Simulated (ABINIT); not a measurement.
## Single-point calculation of Ge

System: Ge (P1, 4 atoms in the cell).
Method: Kohn-Sham DFT of a periodic cell, PBEsol, PseudoDojo NC SR PBEsol v0.4.1 standard, no spin polarisation (ABINIT 10.8.3).

The structure derives from a Materials Project entry.

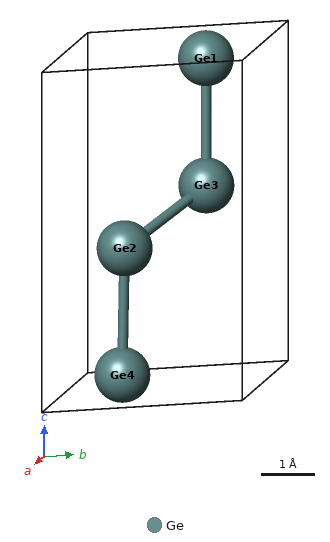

*The structure as given in the input (ball-and-stick view of the cell of the calculation, seen slightly off an axis; atoms are numbered from 1 in the order of the input). An atom can appear more than once, as a periodic image.*

Results in brief

| quantity | value |
| --- | --- |
| outcome | converged |
| space group (tolerance 0.01 Å) | P1 (1) |
| electrons treated | 56 |
| free energy | −9709.1083 eV |
| Fermi energy | 3.913 eV |
| gap on the k-point mesh | 0.10 eV |
| pressure | 0.02 GPa |
| largest force (length of the vector) | 0.629 eV/Å |
| hardware | 1 thread of Arm Neoverse V1, 24 GiB of memory available, shared host |
| wall time | 25 min |
| peak memory | 0.57 GiB |

The input
```
pp_dirpath "./"
pseudos "Ge.upf"

acell 7.5543424031 7.5543424033 12.4710169184
rprim
     1.0000000000     0.0000000000     0.0000000000
    -0.5000000000     0.8660254038     0.0000000000
     0.0000000000     0.0000000000     1.0000000000
ntypat 1
znucl 32
natom 4
typat 1 1 1 1
xred
     0.3280340000     0.6648870000     0.9395880000
     0.6776310000     0.3391870000     0.4332960000
     0.3436270000     0.6705210000     0.5672550000
     0.6731280000     0.3269050000     0.0611730000
chkprim 0
chksymtnons 0
tolsym 1.0e-6

ecut 39.0

kptopt 1
ngkpt 8 8 4
nshiftk 1
shiftk 0.0 0.0 0.0

ixc -116133

nband 34
occopt 3
tsmear 0.00183747

nstep 100
tolvrs 1.0e-10

iomode 3
prtwf 0
prteig 0
prtebands 0
enunit 2
prtden 1
prtvha 1
prtvclmb 1
prtpot 1
prtelf 1
```

Command:
```bash
abinit run.abi > log 2>&1
```

Log
```
.Version 10.8.3 of ABINIT
 Symmetries : space group P1 (#  1); Bravais aP (primitive triclinic)
================================================================================
 Values of the parameters that define the memory need of the present run
     intxc =       0    ionmov =       0      iscf =       7    lmnmax =       6
     lnmax =       6     mgfft =      72  mpssoang =       3    mqgrid =    3506
     natom =       4  nloc_mem =       1    nspden =       1   nspinor =       1
    nsppol =       1      nsym =       1    n1xccc =    2501    ntypat =       1
    occopt =       3   xclevel =       2
       mpw =        7223          nfft =      145800          nkpt =         132
================================================================================
================================================================================

--------------------------------------------------------------------------------
------------- Echo of variables that govern the present computation ------------
--------------------------------------------------------------------------------
 -outvars: echo values of preprocessed input variables --------
            acell      7.5543424031E+00  7.5543424033E+00  1.2471016918E+01 Bohr
              amu      7.26100000E+01
          chkprim           0
      chksymtnons           0
             ecut      3.90000000E+01 Hartree
           enunit           2
                       outvar_i_n : Printing only first  50 k-points.
              ixc     -116133
                       outvar_i_n : Printing only first  50 k-points.
         kptrlatt        8    0    0      0    8    0      0    0    4
          kptrlen      4.98840677E+01
            natom           4
            nband          34
            ngfft          45      45      72
             nkpt         132
            nstep         100
             nsym           1
           ntypat           1
                       prtocc : prtvol=0, do not print more k-points.
           occopt           3
        prtebands           0
           prteig           0
           prtelf           1
           prtpot           1
         prtvclmb           1
           prtvha           1
            prtwf           0
            rprim      1.0000000000E+00  0.0000000000E+00  0.0000000000E+00
                      -5.0000000000E-01  8.6602540380E-01  0.0000000000E+00
                       0.0000000000E+00  0.0000000000E+00  1.0000000000E+00
          spgroup           1
           tolsym      1.00000000E-06
           tolvrs      1.00000000E-10
           tsmear      1.83747000E-03 Hartree
            typat      1  1  1  1
                       outvars : Printing only first  50 k-points.
           xangst     -1.7627354798E-02  2.3018460358E+00  6.2006963251E+00
                       2.0309235164E+00  1.1742690883E+00  2.8594840663E+00
                       3.3445801898E-02  2.3213510051E+00  3.7435301365E+00
                       2.0374715620E+00  1.1317486706E+00  4.0370374706E-01
            xcart     -3.3310872893E-02  4.3498585916E+00  1.1717617844E+01
                       3.8378892286E+00  2.2190469751E+00  5.4036417467E+00
                       6.3203405648E-02  4.3867176418E+00  7.0742467020E+00
                       3.8502632414E+00  2.1386950307E+00  7.6288951795E-01
             xred      3.2803400000E-01  6.6488700000E-01  9.3958800000E-01
                       6.7763100000E-01  3.3918700000E-01  4.3329600000E-01
                       3.4362700000E-01  6.7052100000E-01  5.6725500000E-01
                       6.7312800000E-01  3.2690500000E-01  6.1173000000E-02
            znucl       32.00000

================================================================================

 chkinp: Checking input parameters for consistency.

================================================================================
== DATASET  1 ==================================================================

--- !DatasetInfo
iteration_state: {dtset: 1, }
dimensions: {natom: 4, nkpt: 132, mband: 34, nsppol: 1, nspinor: 1, nspden: 1, mpw: 7223, }
cutoff_energies: {ecut:  39.0, pawecutdg:  -1.0, }
electrons: {nelect:   5.60000000E+01, charge:   0.00000000E+00, occopt:   3.00000000E+00, tsmear:   1.83747000E-03, }
meta: {optdriver: 0, ionmov: 0, optcell: 0, iscf: 7, paral_kgb: 0, }
...

 Real(R)+Recip(G) space primitive vectors, cartesian coordinates (Bohr,Bohr^-1):
 R(1)=  7.5543424  0.0000000  0.0000000  G(1)=  0.1323742  0.0764263  0.0000000
 R(2)= -3.7771712  6.5422524  0.0000000  G(2)=  0.0000000  0.1528526  0.0000000
 R(3)=  0.0000000  0.0000000 12.4710169  G(3)=  0.0000000  0.0000000  0.0801859
 Unit cell volume ucvol=  6.1634777E+02 bohr^3
 Angles (23,13,12)=  9.00000000E+01  9.00000000E+01  1.20000000E+02 degrees

 getcut: wavevector=  0.0000  0.0000  0.0000  ngfft=  45  45  72
         ecut(hartree)=     39.000   => boxcut(ratio)=   2.05368

--- Pseudopotential description ------------------------------------------------
- pspini: atom type   1  psp file is ./Ge.upf
12 -116133 2 -1 1560                          pspcod,pspxc,lmax,lloc,mmax
     nproj     2     2     2

   6.91432303E+03                                ecore*ucvol(ha*bohr**3)
--------------------------------------------------------------------------------

================================================================================

--- !BeginCycle
iteration_state: {dtset: 1, }
solver: {iscf: 7, nstep: 100, nline: 4, wfoptalg: 0, }
tolerances: {tolvrs: 1.00E-10, }
...

     iter   Etot(hartree)      deltaE(h)  residm     vres2
 ETOT  1  -351.95968226251    -3.520E+02 8.483E-01 6.030E+02
 ETOT  2  -356.64742855497    -4.688E+00 3.969E-02 8.460E+02
 ETOT  3  -356.77268028114    -1.253E-01 3.875E-02 1.893E+02
 ETOT  4  -356.78161844463    -8.938E-03 4.382E-03 1.346E+02
 ETOT  5  -356.80278593842    -2.117E-02 3.542E-03 2.337E+00
 ETOT  6  -356.80311150669    -3.256E-04 1.471E-03 2.579E-01
 ETOT  7  -356.80314959475    -3.809E-05 9.977E-04 5.302E-03
 ETOT  8  -356.80315034237    -7.476E-07 8.868E-04 2.984E-04
 ETOT  9  -356.80315037675    -3.438E-08 5.938E-04 9.911E-05
 ETOT 10  -356.80315039268    -1.593E-08 6.199E-04 1.161E-07
 ETOT 11  -356.80315039269    -7.901E-12 2.613E-04 7.688E-09
 ETOT 12  -356.80315039269     9.663E-13 2.936E-04 1.183E-09
 ETOT 13  -356.80315039269     1.194E-12 1.007E-04 1.795E-10
 ETOT 14  -356.80315039269    -1.933E-12 1.940E-04 1.582E-11

 At SCF step   14       vres2   =  1.58E-11 < tolvrs=  1.00E-10 =>converged.

 Compute ELF
--------------------------------------------------------------------------------

 Compute kinetic energy density

 Compute gradient of the electron density
 Electron Localization Function (ELF) [min:0;max:1]
)     Maximum=    7.7787E-01  at reduced coord.    0.4889    0.4889    0.0000
)     Minimum=    0.0000E+00  at reduced coord.    0.3333    0.6667    0.5694
   Integrated=    1.8617E+02

--------------------------------------------------------------------------------
 End of ELF section

 Cartesian components of stress tensor (hartree/bohr^3)
  sigma(1 1)=  5.60689577E-06  sigma(3 2)= -6.39799923E-06
  sigma(2 2)= -1.89453260E-06  sigma(3 1)=  1.89664490E-05
  sigma(3 3)= -5.66729716E-06  sigma(2 1)= -2.45012866E-05

--- !ResultsGS
iteration_state: {dtset: 1, }
comment   : Summary of ground state results
lattice_vectors:
- [  7.5543424,   0.0000000,   0.0000000, ]
- [ -3.7771712,   6.5422524,   0.0000000, ]
- [  0.0000000,   0.0000000,  12.4710169, ]
lattice_lengths: [   7.55434,    7.55434,   12.47102, ]
lattice_angles: [ 90.000,  90.000, 120.000, ] # degrees, (23, 13, 12)
lattice_volume:   6.1634777E+02
convergence: {deltae: -1.933E-12, res2:  1.582E-11, residm:  1.940E-04, diffor: null, }
etotal    :  -3.56803150E+02
entropy   :   0.00000000E+00
fermie    :   1.43815724E-01
cartesian_stress_tensor: # hartree/bohr^3
- [  5.60689577E-06,  -2.45012866E-05,   1.89664490E-05, ]
- [ -2.45012866E-05,  -1.89453260E-06,  -6.39799923E-06, ]
- [  1.89664490E-05,  -6.39799923E-06,  -5.66729716E-06, ]
pressure_GPa:   1.9172E-02
xred      :
- [  3.2803E-01,   6.6489E-01,   9.3959E-01, Ge]
- [  6.7763E-01,   3.3919E-01,   4.3330E-01, Ge]
- [  3.4363E-01,   6.7052E-01,   5.6725E-01, Ge]
- [  6.7313E-01,   3.2691E-01,   6.1173E-02, Ge]
cartesian_forces: # hartree/bohr
- [  1.16686335E-02,  -2.64318112E-03,  -2.50051203E-03, ]
- [  5.55792678E-04,  -1.59950970E-03,   7.59806811E-03, ]
- [ -8.28148907E-04,   1.22677715E-03,  -7.37112264E-03, ]
- [ -1.13962772E-02,   3.01591367E-03,   2.27356656E-03, ]
force_length_stats: {min:   7.51826189E-03, max:   1.22227646E-02, mean:   9.88283188E-03, }
...

 Integrated electronic density in atomic spheres:
 ------------------------------------------------
 Atom  Sphere_radius  Integrated_density
    1        2.00000         11.55920624
    2        2.00000         11.55111499
    3        2.00000         11.55041029
    4        2.00000         11.55455135
================================================================================

 ----iterations are completed or convergence reached----

 Mean square residual over all n,k,spin=   98.634E-09; max=  19.396E-05
 reduced coordinates (array xred) for    4 atoms
       0.328034000000      0.664887000000      0.939588000000
       0.677631000000      0.339187000000      0.433296000000
       0.343627000000      0.670521000000      0.567255000000
       0.673128000000      0.326905000000      0.061173000000
 rms dE/dt=  5.9465E-02; max dE/dt=  9.1927E-02; dE/dt below (all hartree)
    1      -0.088148409501      0.061366686767      0.031185651672
    2      -0.004198205077      0.012563622690     -0.094753912088
    3       0.006256563527     -0.011154043667      0.091927119000
    4       0.086091823532     -0.062776656364     -0.028351963206

 cartesian coordinates (angstrom) at end:
    1     -0.01762735479828     2.30184603576330     6.20069632508083
    2      2.03092351635736     1.17426908832997     2.85948406628461
    3      0.03344580189795     2.32135100512726     3.74353013648932
    4      2.03747156196453     1.13174867055786     0.40370374706166

 cartesian forces (hartree/bohr) at end:
    1      0.01166863347172    -0.00264318111890    -0.00250051202974
    2      0.00055579267834    -0.00159950970197     0.00759806810885
    3     -0.00082814890735     0.00122677715443    -0.00737112264039
    4     -0.01139627724271     0.00301591366644     0.00227356656128
 frms,max,avg= 5.8499159E-03 1.1668633E-02  -5.866E-08 -1.894E-08 -1.382E-07 h/b

 cartesian forces (eV/Angstrom) at end:
    1      0.60002525814638    -0.13591783794026    -0.12858149840588
    2      0.02858000862787    -0.08225009587967     0.39070837124801
    3     -0.04258512902312     0.06308341765644    -0.37903836604748
    4     -0.58602013775113     0.15508451616349     0.11691149320536
 frms,max,avg= 3.0081477E-01 6.0002526E-01  -3.016E-06 -9.740E-07 -7.108E-06 e/A
 length scales=  7.554342403100  7.554342403300 12.471016918400 bohr
              =  3.997585840367  3.997585840473  6.599377945526 angstroms
 Fermi (or HOMO) energy (hartree) =   0.14382   Average Vxc (hartree)=  -0.37484
 Eigenvalues (hartree) for nkpt= 132  k points:
 kpt#   1, nband= 34, wtk=  0.00391, kpt=  0.0000  0.0000  0.0000 (reduced coord)
  -0.77570   -0.77475   -0.77274   -0.77268   -0.77261   -0.77200   -0.76973   -0.76959
  -0.76710   -0.76708   -0.76601   -0.76589   -0.76483   -0.76465   -0.76283   -0.76267
  -0.76083   -0.76082   -0.75958   -0.75955   -0.32738   -0.25069   -0.13979    0.08444
   0.09240    0.13441    0.13752    0.14229    0.14657    0.15317    0.22065    0.22841
   0.24574    0.31483
      occupation numbers for kpt#   1
   2.00000    2.00000    2.00000    2.00000    2.00000    2.00000    2.00000    2.00000
   2.00000    2.00000    2.00000    2.00000    2.00000    2.00000    2.00000    2.00000
   2.00000    2.00000    2.00000    2.00000    2.00000    2.00000    2.00000    2.00000
   2.00000    1.98814    1.93708    1.39220    0.36523    0.01224    0.00000    0.00000
   0.00000    0.00000
 prteigrs : prtvol=0 or 1, do not print more k-points.

 Fermi (or HOMO) energy (eV) =   3.91343   Average Vxc (eV)= -10.19992
 Eigenvalues (   eV  ) for nkpt= 132  k points:
 kpt#   1, nband= 34, wtk=  0.00391, kpt=  0.0000  0.0000  0.0000 (reduced coord)
 -21.10779  -21.08202  -21.02741  -21.02577  -21.02379  -21.00712  -20.94543  -20.94148
 -20.87385  -20.87328  -20.84427  -20.84097  -20.81219  -20.80714  -20.75772  -20.75337
 -20.70332  -20.70305  -20.66929  -20.66841   -8.90840   -6.82172   -3.80387    2.29762
   2.51444    3.65735    3.74207    3.87199    3.98836    4.16791    6.00410    6.21544
   6.68700    8.56685
 prteigrs : prtvol=0 or 1, do not print more k-points.

--- !EnergyTerms
iteration_state     : {dtset: 1, }
comment             : Components of total free energy in Hartree
kinetic             :  2.67949627307390E+02
hartree             :  1.11198065539032E+02
xc                  : -8.63752390196161E+01
Ewald energy        : -1.96667065333594E+02
psp_core            :  1.12182169403081E+01
local_psp           : -2.75463354777077E+02
non_local_psp       : -1.88663341897480E+02
internal            : -3.56803091241036E+02
'-kT*entropy'       : -5.91516547522813E-05
total_energy        : -3.56803150392691E+02
total_energy_eV     : -9.70910833911837E+03
band_energy         : -3.17335866147704E+01
...

 Cartesian components of stress tensor (hartree/bohr^3)
  sigma(1 1)=  5.60689577E-06  sigma(3 2)= -6.39799923E-06
  sigma(2 2)= -1.89453260E-06  sigma(3 1)=  1.89664490E-05
  sigma(3 3)= -5.66729716E-06  sigma(2 1)= -2.45012866E-05

-Cartesian components of stress tensor (GPa)         [Pressure=  1.9172E-02 GPa]
- sigma(1 1)=  1.64960569E-01  sigma(3 2)= -1.88235636E-01
- sigma(2 2)= -5.57390736E-02  sigma(3 1)=  5.58012196E-01
- sigma(3 3)= -1.66737639E-01  sigma(2 1)= -7.20852739E-01

== END DATASET(S) ==============================================================
================================================================================

 -outvars: echo values of variables after computation  --------
            acell      7.5543424031E+00  7.5543424033E+00  1.2471016918E+01 Bohr
           etotal     -3.5680315039E+02
            fcart      1.1668633472E-02 -2.6431811189E-03 -2.5005120297E-03
                       5.5579267834E-04 -1.5995097020E-03  7.5980681089E-03
                      -8.2814890735E-04  1.2267771544E-03 -7.3711226404E-03
                      -1.1396277243E-02  3.0159136664E-03  2.2735665613E-03
            rprim      1.0000000000E+00  0.0000000000E+00  0.0000000000E+00
                      -5.0000000000E-01  8.6602540380E-01  0.0000000000E+00
                       0.0000000000E+00  0.0000000000E+00  1.0000000000E+00
           strten      5.6068957651E-06 -1.8945326031E-06 -5.6672971576E-06
                      -6.3979992302E-06  1.8966449025E-05 -2.4501286581E-05
           xangst     -1.7627354798E-02  2.3018460358E+00  6.2006963251E+00
                       2.0309235164E+00  1.1742690883E+00  2.8594840663E+00
                       3.3445801898E-02  2.3213510051E+00  3.7435301365E+00
                       2.0374715620E+00  1.1317486706E+00  4.0370374706E-01
             xred      3.2803400000E-01  6.6488700000E-01  9.3958800000E-01
                       6.7763100000E-01  3.3918700000E-01  4.3329600000E-01
                       3.4362700000E-01  6.7052100000E-01  5.6725500000E-01
                       6.7312800000E-01  3.2690500000E-01  6.1173000000E-02
 Calculation completed.
```

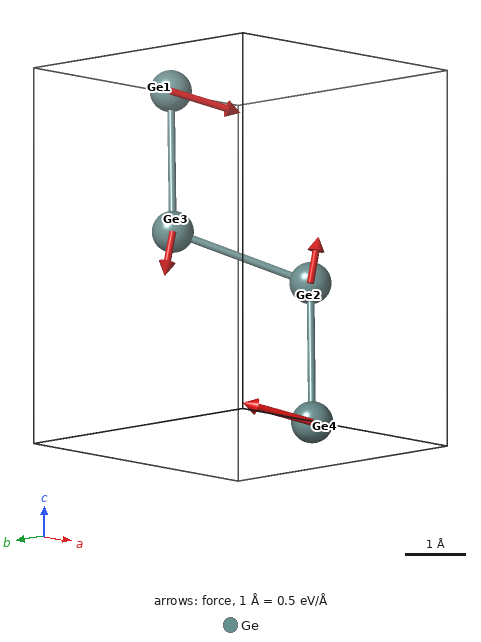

*Forces on the atoms as red arrows (ball-and-stick view of the cell of the calculation, seen at an oblique angle; atoms are numbered from 1 in the order of the input).*

The largest act on Ge1 (0.63 eV/Å); Ge4 (0.62 eV/Å); Ge2 (0.40 eV/Å); Ge3 (0.39 eV/Å). The geometry is not a stationary point of this energy.
